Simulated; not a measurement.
System: HfN, space group P6_3/mmc (No. 194).

Starting cell:
```
CELL_PARAMETERS angstrom
3.12771 0.00000 0.00000
-1.56385 2.70867 0.00000
0.00000 0.00000 5.39094
ATOMIC_POSITIONS crystal
Hf 0.66667 0.33333 0.75000
Hf 0.33333 0.66667 0.25000
N 0.00000 0.00000 0.00000
N 0.00000 0.00000 0.50000
```

Input of one of the runs behind the figure:
```
crystal:
  lattice:
    - [3.1277073043, 0.0, 0.0]
    - [-1.5638536522, 2.7086739812, 0.0]
    - [0.0, 0.0, 5.3909359289]
  atoms:
    - { symbol: Hf, position: [0.6666666667, 0.3333333333, 0.75] }
    - { symbol: Hf, position: [0.3333333333, 0.6666666667, 0.25] }
    - { symbol: "N", position: [0.0, 0.0, 0.0] }
    - { symbol: "N", position: [0.0, 0.0, 0.5] }
basis:
  ecutwfc: 420
kpoints:
  mp_grid: { grid: [18, 18, 10] }
hamiltonian:
  xc: pbesol
scf:
  occupations: { method: gaussian, width: 0.1 }
output:
  forces: true
  stress: true
  eigenvalues: true
```

Command:
```bash
dft run input.yaml --threads 1 --pin off --max-ram 2560MiB --backend cpu --events-out ev --progress --plain --runs-dir out
```

How it was computed, with an electronic-structure code: energy, stress and cell of a relaxed crystal along a series of strains, atoms and what the cell freedom names relaxed within the symmetry; plane waves with PAW datasets, Γ-centred k mesh; energies extrapolated to zero smearing. Level: PBEsol, no spin polarisation.

```csv
setting,value
wave cutoff,420 eV
k mesh,18×18×10
occupations,Gaussian
smearing width,0.1 eV
strain kind,biaxial in the ab plane
cell freedom,length and tilt of c free
```

Predict the energy change, volume change and c/a against strain. The strain takes the values −6, −4, −2, 0, 2, 4, 6 %.

The energy rises on both sides of the starting structure, which is therefore the lowest of these points. The energy change is 176 meV/atom at strain −6 % and 150 meV/atom at 6 %; the lowest computed point is at strain 0 % (0 meV/atom). The volume change rises from −8.45 % at strain −6 % to 10.00 % at 6 %. The c/a falls from 1.8997 at strain −6 % to 1.5919 at 6 %.

```
strain (%)  energy change (meV/atom)  volume change (%)     c/a
        -6                       176              -8.45  1.8997
        -4                        76              -5.80  1.8351
        -2                        18              -2.96  1.7770
         0                         0               0.00  1.7236
         2                        18               3.15  1.6753
         4                        69               6.49  1.6317
         6                       150              10.00  1.5919
```

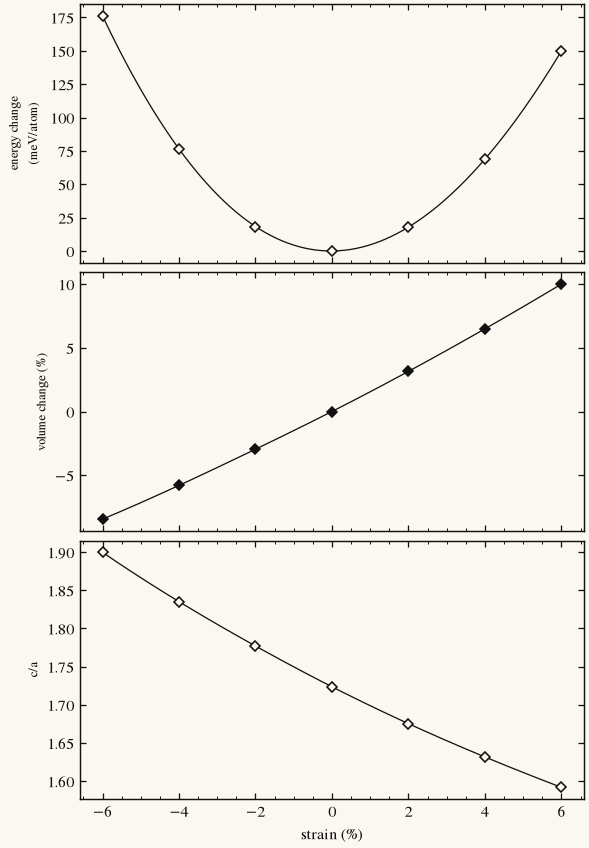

Caveats: given cell holds a small stress on this mesh.

Wall times with 4 atoms in the input: PBEsol single point, 19 s on one thread of Arm Neoverse V2; PBEsol cell relaxation (6 runs), 60 s to 3.1 min each on one thread of Intel Xeon Platinum 8259CL (Skylake/Cascade Lake). Each time covers all that its run computed. The hosts were shared, so the times are rough. The program was a development build.
